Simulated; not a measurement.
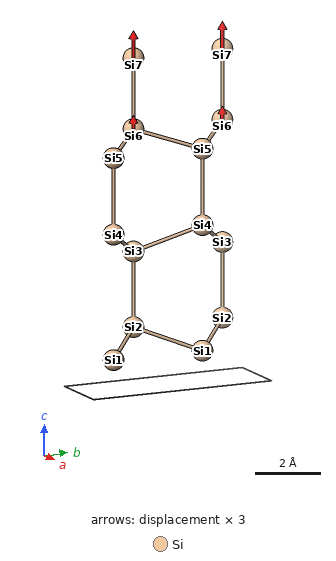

This is a constrained relaxation of a slab of composition Si (cut from the P6_3/mmc phase). The starting structure is drawn; red arrows show the displacements, magnified 3 times.

A ball-and-stick model of the 1 × 2 repeat of the cell, outlined in the plane, without the vacuum, seen slightly off an axis.

Case: Si put at a top Si site. The slab is the (0 0 1) face of Si with Si on it. 3 atoms are held fixed.

Level of theory: DFT PBEsol, scalar-relativistic, plane waves, PAW. Settings: plane-wave cutoff 420 eV; k-point mesh 9 × 9 × 1; occupations gaussian; smearing width 0.05 eV; collinear spin; dipole correction; atoms relaxed in a fixed cell; force threshold 0.03 eV/Å; at most 70 steps.

Q: What happened in the run?

A: Si7 moves most: 0.29 Å along the normal (+c). The cell doesn't change. Among the contacts that change: Si6–Si7 2.220 → 2.364 Å, Si5–Si6 2.308 → 2.352 Å, Si4–Si5 2.393 → 2.379 Å, Si3–Si4 2.336 → 2.345 Å. Among the angles between lasting bonds that change: Si4–Si5–Si6 106.9° → 110.2°, Si6–Si5–Si6 111.9° → 108.8°. After 3 geometry steps the energy has fallen by 0.175 eV per cell of the calculation. Largest force component left free by the constraints: 1.6 eV/Å at the start, 0.0071 eV/Å at the end. The run took roughly 80 core-seconds on a shared host.

Limits of the set-up: the periodic images lie only 3.8 Å apart, so the values are limited by the cell's size.
